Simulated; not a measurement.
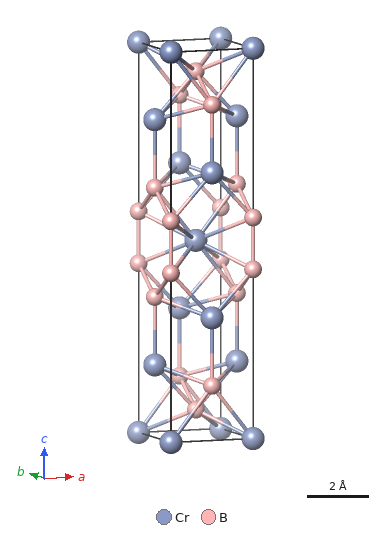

Ball-and-stick model, viewed slightly off an axis. Thin lines show the conventional unit cell, with boundary atoms drawn in all their periodic places. Cell: a = 2.92 Å, b = 2.94 Å, c = 13.02 Å, α = 90.00°, β = 90.00°, γ = 90.00°.

The initial geometry was a structure as deposited in the Crystallography Open Database. Earlier steps of the study may have refined or changed the cell and positions. The program was used for an electronic-structure calculation on it.

State composition, symmetry and coordination.

Answer. The material is Cr3B4. Space group Immm (No. 71), lattice body-centred orthorhombic. It has 14 atoms to the cell (6 Cr, 8 B). Cr takes two kinds of site: 4j with seven B at about 2.1 to 2.3 Å; 2a with twelve B at about 2.2 to 2.3 Å. B takes two kinds of site: 4j with seven Cr and two B (about 2.2 to 2.3 Å to Cr, 1.8 Å to B); 4i with six Cr and three B (about 2.1 to 2.2 Å to Cr, 1.7 Å to B). Some metal-metal contacts may not be counted. The bonds build a three-dimensional framework.

Results below were computed with DFT PBE, scalar-relativistic, plane waves, PAW; the settings were a cutoff energy of 420 eV, k-points about 0.17 Å⁻¹ apart, Gaussian smearing of 0.1 eV, no spin polarisation (a spin-restricted run, not always the ground state).

Is it conducting or gapped at this level?

Answer. No gap: in this calculation bands cross the Fermi level.

How are the electrons shared out in a Bader analysis?

Answer. Cr +0.78 to +1.00 e; B -0.68 to -0.60 e.

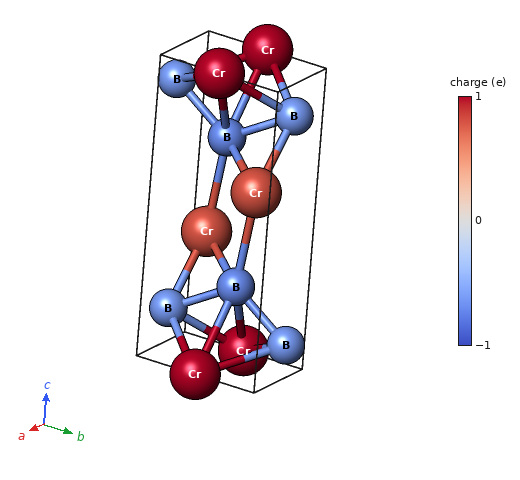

The atoms coloured by those charges. The run's cell of 7 atoms is drawn in a reduced setting, so axes and origin can differ from the first picture.

Does the calculation find this structure at rest?

Answer. Yes. The largest force is 0.01 eV/Å. The pressure is 0.0 GPa, close to zero.

Run time: the PBE single point behind this (7 atoms in its input) took 1.8 min (wall time) on 4 threads of AMD EPYC 7R43 (Zen 3), with a peak memory of 2.4 GiB. The command was `dft run input.yaml --threads 4 --pin off --max-ram 8192MiB --backend cpu --events-out ev --progress --plain --runs-dir out`. The host was shared, so the time is rough. The program was a development build.
